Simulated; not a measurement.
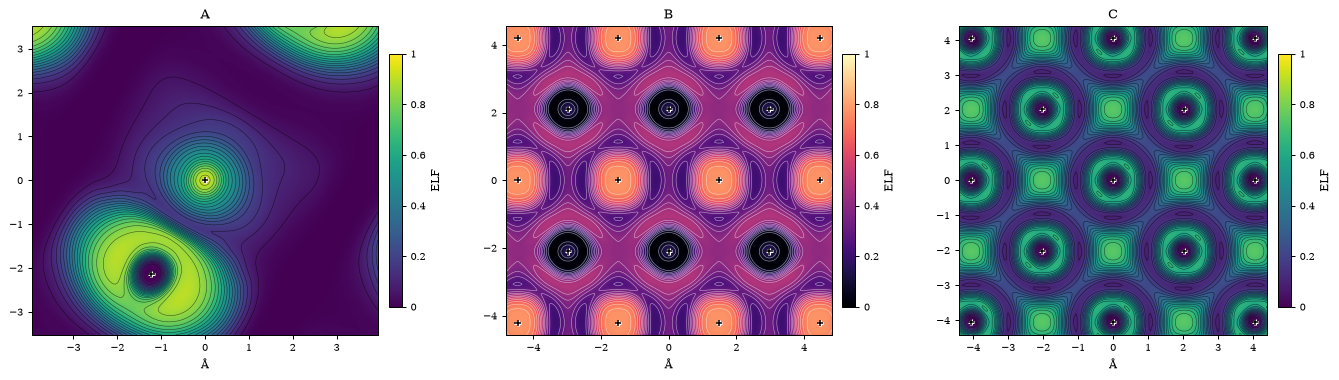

The electron localisation function of 3 systems, each on a plane through atoms (crosses mark nuclei in the plane).

The calculation used Kohn-Sham DFT of a periodic cell, PBE, built-in PAW.

System 1: CdS, the (111) plane of the conventional cell. Space group P3m1; a structure from a database of computed crystals, not necessarily the ambient phase.

```yaml
crystal:
  lattice:
    - [4.26117, 0.00000, 0.00000]
    - [-2.13058, 3.69028, 0.00000]
    - [0.00000, 0.00000, 5.80417]
  atoms:
    - { symbol: Cd, position: [0.00000, 0.00000, 0.44269] }
    - { symbol: S, position: [0.66667, 0.33333, 0.43431] }
```

System 2: AlRh, the (110) plane of the conventional cell. Space group Pm-3m; a structure from a database of computed crystals, not necessarily the ambient phase; computed pressure about 5 GPa in this cell.

```
CELL_PARAMETERS angstrom
2.97732 0.00000 0.00000
0.00000 2.97732 0.00000
0.00000 0.00000 2.97732
ATOMIC_POSITIONS crystal
Rh 0.50000 0.50000 0.50000
Al 0.00000 0.00000 0.00000
```

System 3: Ti, the (010) plane of the conventional cell. Space group Fm-3m; computed pressure about 4 GPa in this cell.

```
Ti
1.0
     4.06000    0.00000    0.00000
     0.00000    4.06000    0.00000
     0.00000    0.00000    4.06000
Ti
4
Direct
  0.00000 0.00000 0.00000
  0.50000 0.50000 0.00000
  0.50000 0.00000 0.50000
  0.00000 0.50000 0.50000
```

**Match each panel to its system.**

Panel A is system 1, CdS: the plane holds Cd and S. Cd–S (2.46 Å): the ELF peaks at about 0.85 in the valence shell of S, 0.8 Å from its nucleus, and is about 0.35 at the midpoint. Panel B is system 2, AlRh: the plane holds Rh and Al. Al–Rh (2.58 Å): the ELF is about 0.35 at the midpoint. Panel C is system 3, Ti: the plane holds Ti. Ti–Ti (2.87 Å): the ELF is about 0.20 at the midpoint: no localised pair shows between them.

Cost: 3 timed runs behind this (PBE single point) took 0.48 to 2.8 s of wall time each, on 2 threads of Arm Neoverse V1 or Arm Neoverse V2. Launch command: `dft run input.yaml --threads 2 --pin off --max-ram 5632MiB --backend cpu --events-out ev --progress --plain --runs-dir out`. The hosts were shared, and the program was a development build.
